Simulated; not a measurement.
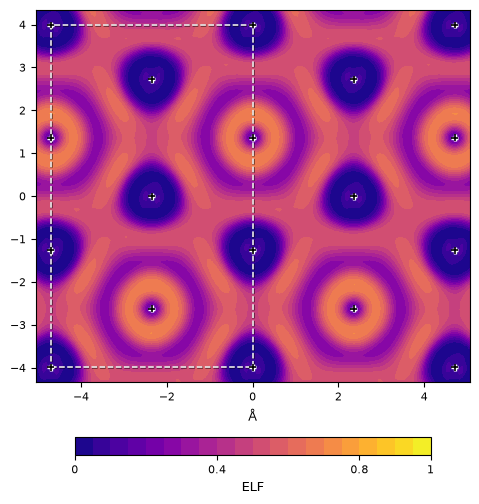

The electron localisation function on a plane through atoms (crosses mark nuclei in the plane).

The calculation used DFT r2SCAN, scalar-relativistic, plane waves, PAW.

Candidates:
A. PtSe2, a = 3.72 Å, b = 3.72 Å, c = 5.82 Å, α = 90.00°, β = 90.00°, γ = 120.00°. Space group P-3m1; a cell that goes back to a database of computed crystals (as listed there, or changed since), not necessarily the ambient phase.
B. Ti2C, a = 3.08 Å, b = 3.08 Å, c = 14.46 Å, α = 90.00°, β = 90.00°, γ = 120.00°. Space group R-3m; a cell that goes back to a database of computed crystals (as listed there, or changed since), not necessarily the ambient phase; computed without spin polarisation.
C. Al2Ru, a = 4.71 Å, b = 7.98 Å, c = 8.78 Å, α = 90.00°, β = 90.00°, γ = 90.00°. Space group Fddd; a cell that goes back to a database of computed crystals (as listed there, or changed since), not necessarily the ambient phase; computed without spin polarisation.

Q: Which system is this?

A: Candidate C: Al2Ru on the (001) plane of the conventional cell, which holds Al and Ru. Al–Ru (2.63 Å): the ELF is about 0.40 at the midpoint. Al–Al (2.67 Å): the ELF reaches about 0.55 near the midpoint.

Wall time of the runs: r2SCAN single point (6 atoms), 2.3 min; r2SCAN cell relaxation (2 runs, 3 atoms), 1.9 to 8.5 min each. They ran on one thread of various AMD EPYC and Arm Neoverse processors. Each time covers all that its run computed. The hosts were shared, and the program was a development build.
